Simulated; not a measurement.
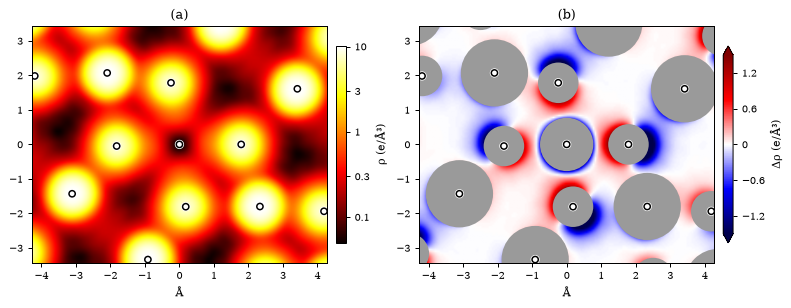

A point defect in TiO2, in a 48-site supercell (relaxed): (a) valence pseudo-density and (b) its difference from the perfect crystal, on a plane through the defect site (centre) and two of its neighbours; periodic copies of the defect may show near the edges. Circles mark nuclei; grey discs cover the cores in (b).

Host space group Imma; k mesh 2×2×2, Gaussian smearing of 0.05 eV; spin-polarised. The host cell comes from a database of computed structures, not from a measurement. Periodic copies of the defect are only 6.6 Å apart, so its states may overlap. The defect started at one place with small seeded moments; other sites and spin states weren't tried.

All numbers below come from DFT PBE, scalar-relativistic, plane waves, PAW.

Which defect is it: interstitial Li, a titanium vacancy or Si on a titanium site?

Answer. Si on a titanium site: the site holds an atom whose density differs from that of its host twins. Counted by group, the number of valence electrons is unchanged (the map also holds the semicore shells that the PAW files keep).

Time and hardware: 3 timed runs behind this (inputs of 48 atoms) took 23 s to 12 min of wall time each, on 4 threads of Arm Neoverse V1. Launch command: `dft run input.yaml --threads 4 --pin off --max-ram 10240MiB --backend cpu --events-out ev --progress --plain --runs-dir out`. The machines were shared, so the times are rough. The program was a development build.
